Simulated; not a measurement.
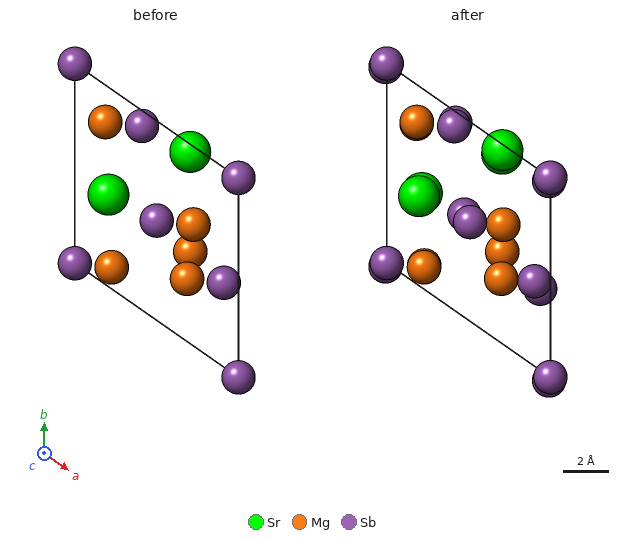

The structure of a defect cell of composition Sr$_{4}$Mg$_{7}$Sb$_{8}$ (cell charge −2) (started half-way along a vacancy jump, in the symmetry of that start) before (left) and after (right) a relaxation, at one scale.

A spheres-only model of the cell of the calculation (origin shifted), seen along the c axis.

Method: DFT PBE, scalar-relativistic, plane waves, PAW.

The input:
```yaml
crystal:
  lattice:
    - [-2.3733958886, 4.1108422656, -7.8786605266]
    - [-2.3733958886, 4.1108422656, 7.8786605266]
    - [9.4935835546, 0.0, 0.0]
  atoms:
    - { symbol: Sr, position: [0.0, 0.0, 0.0] }
    - { symbol: Sr, position: [0.5, 0.5, 0.0] }
    - { symbol: Sr, position: [0.0, 0.0, 0.5] }
    - { symbol: Sr, position: [0.5, 0.5, 0.5] }
    - { symbol: Mg, position: [0.5195744745, 0.1470921921, 0.1666666667] }
    - { symbol: Mg, position: [0.0195744745, 0.6470921921, 0.6666666667] }
    - { symbol: Mg, position: [0.5195744745, 0.1470921921, 0.6666666667] }
    - { symbol: Mg, position: [1.0, 0.5, 0.25] }
    - { symbol: Mg, position: [0.4804255255, 0.8529078079, 0.3333333333] }
    - { symbol: Mg, position: [0.9804255255, 0.3529078079, 0.8333333333] }
    - { symbol: Mg, position: [0.4804255255, 0.8529078079, 0.8333333333] }
    - { symbol: Sb, position: [0.2052012007, 0.461465466, 0.1666666667] }
    - { symbol: Sb, position: [0.7052012007, 0.961465466, 0.1666666667] }
    - { symbol: Sb, position: [0.2052012007, 0.461465466, 0.6666666667] }
    - { symbol: Sb, position: [0.7052012007, 0.961465466, 0.6666666667] }
    - { symbol: Sb, position: [0.7947987993, 0.538534534, 0.3333333333] }
    - { symbol: Sb, position: [0.2947987993, 0.038534534, 0.3333333333] }
    - { symbol: Sb, position: [0.7947987993, 0.538534534, 0.8333333333] }
    - { symbol: Sb, position: [0.2947987993, 0.038534534, 0.8333333333] }
total_charge: -2
basis:
  ecutwfc: 420
kpoints:
  mp_grid: { grid: [4, 4, 4] }
hamiltonian:
  xc: pbe
scf:
  occupations: { method: gaussian, width: 0.05 }
output:
  forces: true
  stress: true
  eigenvalues: true
  write_density: true
  write_potential: true
  elf: true
  volumetric_format: npy
relax:
  adjacent_minimum: "off"
  f_tol: 0.02
  max_steps: 60
  escape_saddle: false
```

Run as
```bash
dft run input.yaml --threads 4 --pin off --max-ram 9216MiB --backend cpu --events-out ev --progress --plain --runs-dir out
```

What changed between the two?

The largest moves, 0.34 Å, are those of Sb12 and Sb16. Sb16 goes along [−3 2 1]. Largest moves by element: Sb 0.34 Å, Sr 0.16 Å, Mg 0.11 Å. The lattice vectors keep their values. Among the contacts that change: Mg8–Sb12 2.359 → 2.684 Å, Sr2–Sb12 3.404 → 3.257 Å, Sr2–Sb18 3.404 → 3.308 Å, Sr2–Sb19 3.404 → 3.491 Å. Bond angles that change, for instance: Sr2–Sb16–Sr4 88.4° → 98.8°, Sb12–Sr2–Sb16 91.6° → 81.2°, Sr2–Sb16–Mg6 162.1° → 172.2°. After 4 geometry steps the energy has fallen by 1.145 eV per cell of the calculation. Largest force component: 2.9 eV/Å at the start, 0.01 eV/Å at the end.

Limits of the set-up: the cell is charged, on a uniform background, and energies carry no finite-size correction.

The PBE relaxation behind this (19 atoms in its input) took 2.6 min of wall time on 4 threads (processor not recorded). The program was a development build.
